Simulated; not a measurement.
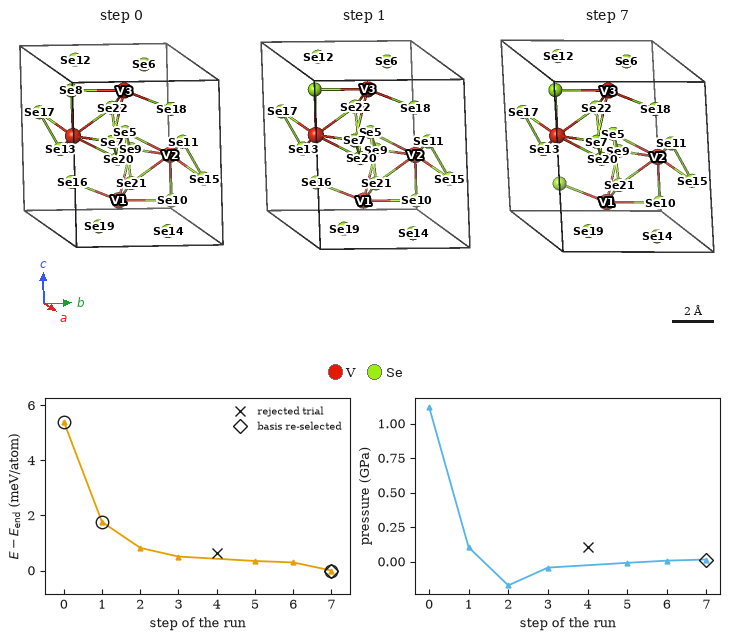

Frames of a relaxation of a crystal of V$_{2}$Se$_{9}$ (built on the database_15 type), marked on the history of the run. A ball-and-stick model of the cell of the calculation, seen slightly off an axis.

Case: structure listed in a database for this formula (C2/c, No. 15).

The calculation used DFT PBE, scalar-relativistic, plane waves, PAW. (plane-wave cutoff 420 eV; k-point mesh 4 × 4 × 4; occupations gaussian; smearing width 0.02 eV; no spin polarisation; cell and atoms relaxed; force threshold 0.01 eV/Å; at most 80 steps)

Q: Describe the path.

A: After 5 accepted moves (7 points after the start) the energy has fallen by 5.4 meV per atom. Largest force component: 0.24 eV/Å at the start, 0.0084 eV/Å at the end. The pressure goes from 1.12 to 0.02 GPa. The line search rejected the trial step at point 4 of the run, counted from 0. The SCF was repeated once at an unchanged geometry on a basis and grid sized afresh for the cell, which shifted the energy by 0.3 meV per atom at most. The largest moves relative to the cell, 0.13 Å, are those of Se atoms. Largest moves by element: Se 0.13 Å, V 0.02 Å. Cell: a = b 8.404 → 8.699 Å (+3.5 %), c 8.317 → 8.594 Å (+3.3 %), α 94.8° → 96.8°, β 94.8° → 96.8°, γ 100.9° → 101.6°. Volume +9.4 %. Near-neighbour distances that change, for instance: Se–Se 2.350 → 2.379 Å, Se–V 2.546 → 2.565 Å, Se–Se 2.293 → 2.311 Å, Se–V 2.654 → 2.637 Å. The space group stays C2/c (No. 15). Energy changes below include the shifts from bases selected anew. From step 0 to 1: Se atoms move most (0.08 Å), volume +6.6 %, energy −3.6 meV per atom. From step 1 to 7: Se atoms move most (0.07 Å), volume +2.7 %, energy −1.8 meV per atom.

```csv
step,"E − E(0), meV/atom","largest force component, eV/Å","pressure, GPa","volume, Å³/atom",note
0,0.00,0.2424,1.12,25.998,
1,-3.65,0.0821,0.10,27.704,
2,-4.59,0.1421,-0.17,27.982,
3,-4.90,0.0391,-0.04,28.125,
4,-4.78,0.1005,0.10,28.379,rejected
5,-5.06,0.0218,-0.01,28.247,
6,-5.12,0.0084,0.01,28.446,
7,-5.41,0.0084,0.02,28.446,"same geometry, new basis"
```

Time and hardware: the PBE cell relaxation behind this (22 atoms in its input) took 2.6 min on 8 threads of Intel Xeon 6975P-C (Granite Rapids), with a peak memory of 5.6 GiB. Launch command: `dft run input.yaml --threads 8 --pin off --max-ram 20480MiB --backend cpu --events-out ev --progress --plain --runs-dir out`. The host was shared, and the program was a development build.
